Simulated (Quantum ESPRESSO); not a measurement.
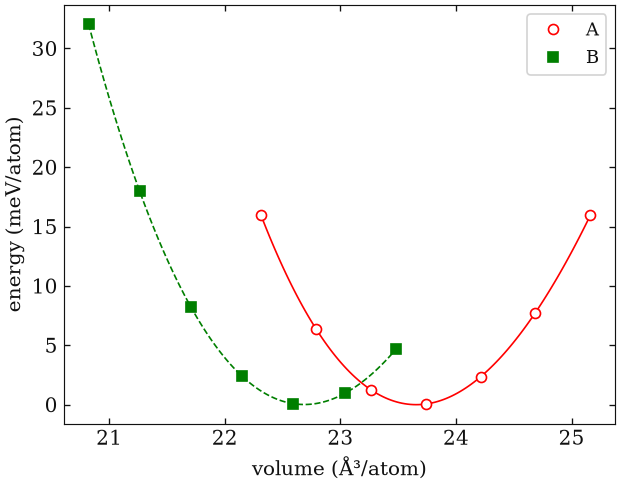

The figure compares two calculations of the energy against volume, each curve from its own zero. The first is for GeSe, space group Fm-3m (No. 225).

The cell holds 2 atoms.

How it was computed, with Quantum ESPRESSO 7.5: plane-wave DFT, no spin polarisation; energies at scaled volumes of the given cell, shape and fractions fixed, counted from the fit's minimum, third-order Birch-Murnaghan fit. Level: PBE.

k mesh 8×8×8; occupations Fermi–Dirac; smearing width 0.05 eV; potentials SSSP 1.3 efficiency PBE; wave cutoff 748.3 eV; density cutoff 5987 eV.

In the second, Ge is replaced by Cd on all its sites, which gives CdSe in the same structure. The second calculation uses wave cutoff 816.342 eV.

### Which of A and B is the second calculation, and what did the change do?

A. The equilibrium volume rises from 22.69 to 23.66 Å³/atom (+4.3 %) and the bulk modulus rises from 57.3 to 60.0 GPa (+4.7 %).

V0 and the bulk modulus come from third-order Birch–Murnaghan fits.

Cost: of two timed runs behind this (PBE equation of state; inputs of 2 atoms), the shorter took 2.4 min of wall time and the longer 2.6 min, on one thread of Intel Xeon 6975P-C (Granite Rapids) or Intel Xeon Platinum 8488C (Sapphire Rapids). The hosts were shared with other jobs, which can slow a run.
